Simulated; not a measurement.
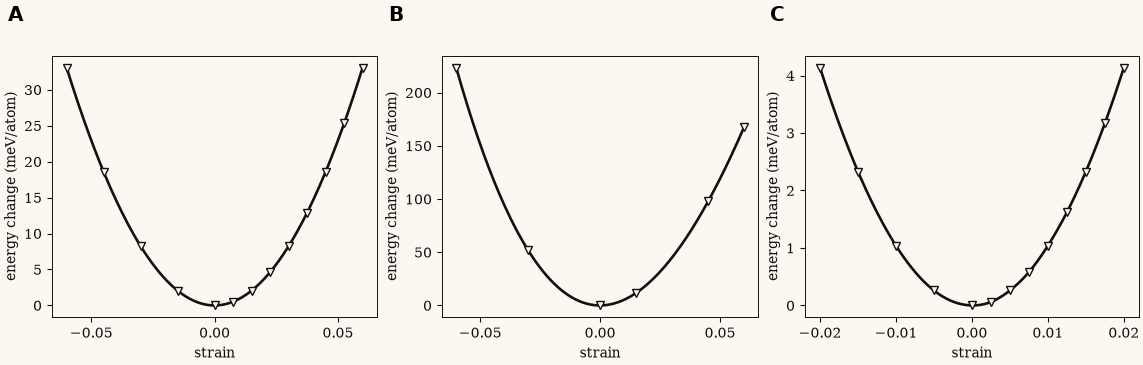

Each panel shows the energy change against strain for one of these solids: C, Fd-3m (No. 227), 5.6 Å³/atom, strain pattern [0, 0, 0, 1, 0, 0]; SiC, F-43m (No. 216), 10.3 Å³/atom, strain pattern [0, 0, 0, 0, 1, 0]; Ta₂Si, I4/mcm (No. 140), 16.0 Å³/atom, strain pattern [1, 1, 0, 0, 0, 0].

Calculation: homogeneous strain of a crystal along one Voigt pattern with engineering shear, fractional coordinates fixed, by plane-wave density functional theory with PAW datasets, free energies less that of the undisturbed cell, pressure positive in compression; scalar-relativistic. Level: r2SCAN, no spin polarisation.

**Which panel belongs to which solid?**

A is SiC (energy change from 0.00 meV/atom to 33.09 meV/atom); B is Ta₂Si (energy change from 0 meV/atom to 224 meV/atom); C is C (energy change from 0.00 meV/atom to 4.14 meV/atom).

Cost: 24 of the runs behind this (r2SCAN single point; inputs of 2 to 6 atoms) took 0.66 s to 1.8 min of wall time each (median 8.6 s), on one thread of various Arm Neoverse and Intel Xeon processors. The hosts were shared, and the program was a development build.
